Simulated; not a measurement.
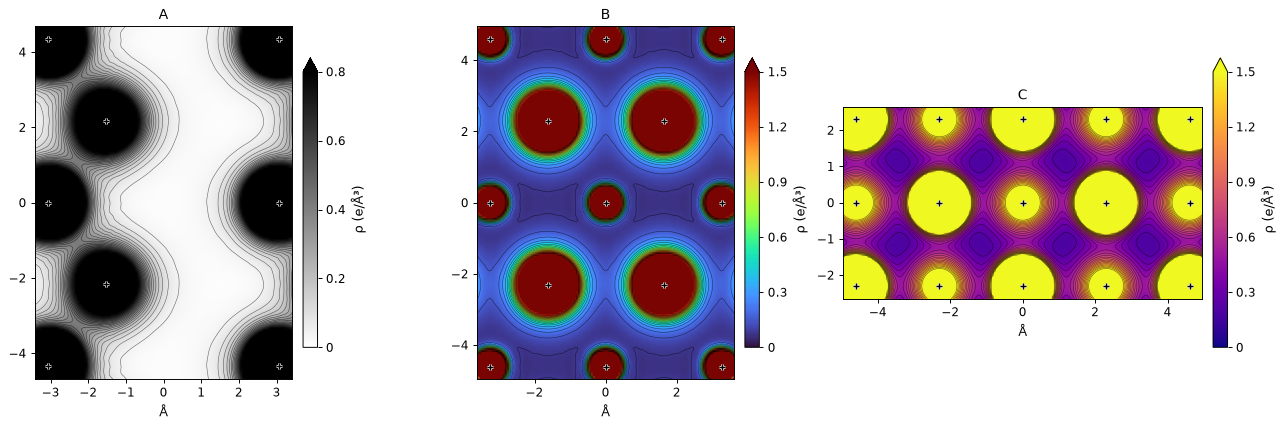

The valence pseudo-density of 3 systems, each on a plane through atoms (crosses mark nuclei in the plane).

Level of theory: DFT PBEsol, scalar-relativistic, plane waves, PAW.

System 1: LiHg, the (110) plane of the conventional cell. Space group Pm-3m; computed without spin polarisation.

```
Li Hg
1.0
     3.26016    0.00000    0.00000
     0.00000    3.26016    0.00000
     0.00000    0.00000    3.26016
Li Hg
1 1
Direct
  0.00000 0.00000 0.00000
  0.50000 0.50000 0.50000
```

System 2: HfC, the (001) plane of the conventional cell. Space group Fm-3m.

```
Hf C
1.0
     4.60733    0.00000    0.00000
     0.00000    4.60733    0.00000
     0.00000    0.00000    4.60733
Hf C
4 4
Cartesian
  2.3037 0.0000 0.0000
  0.0000 2.3037 0.0000
  0.0000 0.0000 2.3037
  2.3037 2.3037 2.3037
  0.0000 0.0000 0.0000
  2.3037 2.3037 0.0000
  2.3037 0.0000 2.3037
  0.0000 2.3037 2.3037
```

System 3: HgSe, the (110) plane of the conventional cell. Space group F-43m.

**Match each panel to its system.**

Panel A is system 3, HgSe: the plane holds Hg and Se. Hg–Se (2.66 Å): ρ is about 0.41 e/Å³ halfway. Panel B is system 1, LiHg: the plane holds Li and Hg. Li–Hg (2.82 Å): the density is about 0.19 e/Å³ at the midpoint. Panel C is system 2, HfC: the plane holds Hf and C. Hf–C (2.30 Å): the density is about 0.52 e/Å³ at the midpoint.

Cost: 3 timed runs behind this (PBEsol cell relaxation; inputs of 2 atoms) needed 12 to 30 s of wall time each, on one thread of Arm Neoverse V1 or Arm Neoverse V2. Launch command: `dft run input.yaml --threads 1 --pin off --max-ram 2560MiB --backend cpu --events-out ev --progress --plain --runs-dir out`. The hosts were shared, so the times are rough. The program was a development build.
